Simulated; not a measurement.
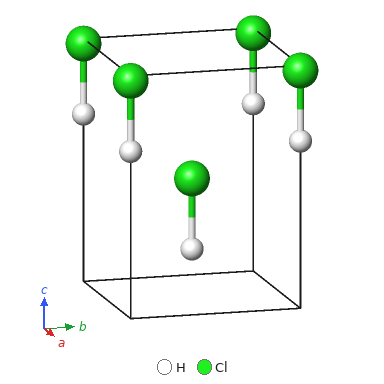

System: HCl, space group I4mm (No. 107). The picture shows the conventional cell.

The given structure:
```cif
data_structure
_symmetry_space_group_name_H-M 'P 1'
_symmetry_Int_Tables_number 1
_cell_length_a 3.1850
_cell_length_b 3.1850
_cell_length_c 3.1850
_cell_angle_alpha 119.958
_cell_angle_beta 119.958
_cell_angle_gamma 90.073
_cell_volume 22.86
loop_
_atom_site_label
_atom_site_type_symbol
_atom_site_fract_x
_atom_site_fract_y
_atom_site_fract_z
_atom_site_occupancy
H1 H 0.68884 0.68884 0.00000 1
Cl1 Cl 0.97916 0.97916 0.00000 1
```

How it was computed, with an electronic-structure code: optical phonons of an insulator on the approach to the zone centre along x, y and z with the field of polar modes, imaginary frequencies are negative; plane waves with PAW datasets. Level: PBEsol, no spin polarisation.

wave cutoff 420 eV; k mesh 8×8×8; occupations fixed; pressure 14 GPa.

Describe the result: the polar optical modes, transverse and longitudinal, for each direction of approach to the zone centre.

Imaginary modes appear, the softest at 57.4i cm⁻¹, so the structure is dynamically unstable. Along x the polar lines lie at 418.4, 2640.0 cm⁻¹; along y the polar lines lie at 418.4, 2640.0 cm⁻¹; along z the polar lines lie at 2706.3 cm⁻¹ (lines above 2 % of the strongest).

```tsv
at	frequency (cm⁻¹)	degeneracy	dipole strength ((D/Å)²/amu)
x	-57.4	1	6.98
x	418.4	1	6.98
x	2640.0	1	14.5
y	-57.4	1	6.98
y	418.4	1	6.98
y	2640.0	1	14.5
z	-57.4	2	14
z	2706.3	1	14.5
```

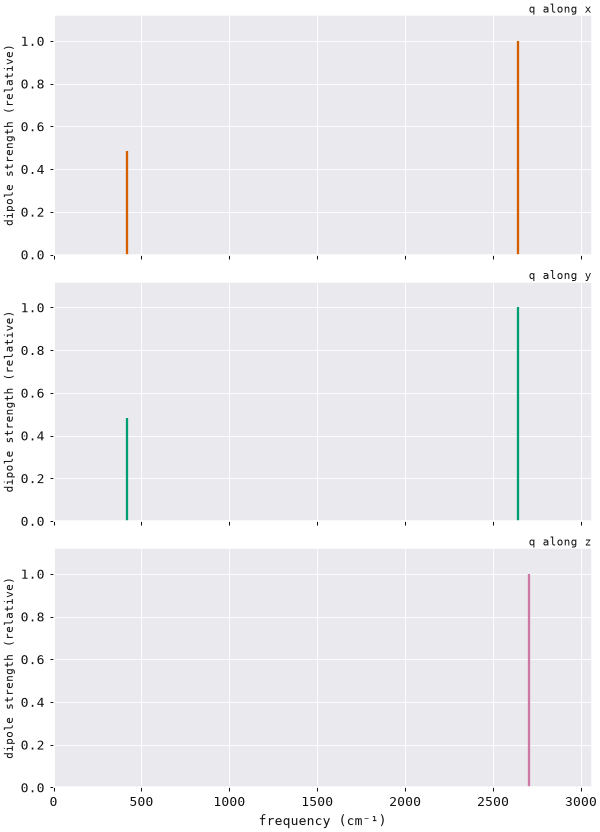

Each panel is scaled to its strongest line. Modes with imaginary frequency are left out of the spectrum.

The PBEsol phonon run behind this needed 24 s on one thread (processor not recorded). The program was a development build.
